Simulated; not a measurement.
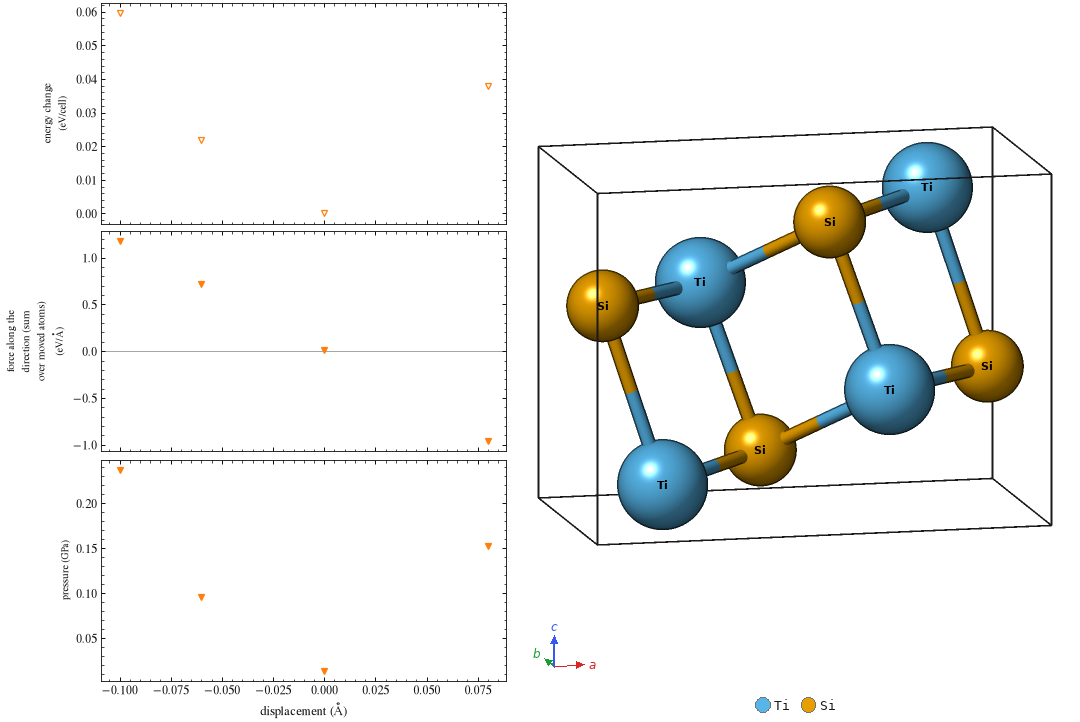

Plotted: energy change, force along the direction (sum over moved atoms) and pressure against displacement for TiSi, space group Pnma (No. 62). The cell is drawn beside the plot.

Starting cell:
```
CELL_PARAMETERS angstrom
6.50165 0.00000 0.00000
0.00000 3.63548 0.00000
0.00000 0.00000 4.98819
ATOMIC_POSITIONS crystal
Ti 0.67599 0.25000 0.37139
Ti 0.32401 0.75000 0.62861
Ti 0.82401 0.75000 0.87139
Ti 0.17599 0.25000 0.12861
Si 0.54389 0.25000 0.85535
Si 0.45611 0.75000 0.14465
Si 0.95611 0.75000 0.35535
Si 0.04389 0.25000 0.64465
```

Method: one atom of a crystal moved along a line, all else fixed, by plane-wave density functional theory with PAW datasets, free energies less that of the undisturbed cell, pressure positive in compression; scalar-relativistic. Level: r2SCAN, no spin polarisation.

wave cutoff 500 eV; k mesh 6×12×8; occupations Gaussian; smearing width 0.15 eV; k shift (0, 0, 0) (mesh steps); start relaxed; moved atom 1; direction (0, 0, 1) (Cartesian unit vector).

Is the starting structure at a minimum along this coordinate?

Answer. Yes: the energy rises on both sides of the starting structure, which is therefore a minimum along this path.

Read off the course of the force along the direction (sum over moved atoms).

Answer. It falls from 1.18 eV/Å at displacement −0.10 Å to −0.96 eV/Å at 0.08 Å, and changes sign near 0.00 Å.

How does the pressure vary with displacement?

Answer. It goes from 0.237 GPa at displacement −0.10 Å to 0.153 GPa at 0.08 Å, not monotonically, with a low of 0.014 GPa at 0.00 Å.

Run times: 4 of the runs behind this (r2SCAN single point; inputs of 8 atoms) took 45 s to 2.1 min of wall time each, on 2 threads of Arm Neoverse V1 or Intel Xeon Platinum 8488C (Sapphire Rapids). Launch command: `dft run input.yaml --threads 2 --pin off --max-ram 5120MiB --backend cpu --events-out ev --progress --plain --runs-dir out`. The hosts were shared, so the times are rough. The program was a development build.
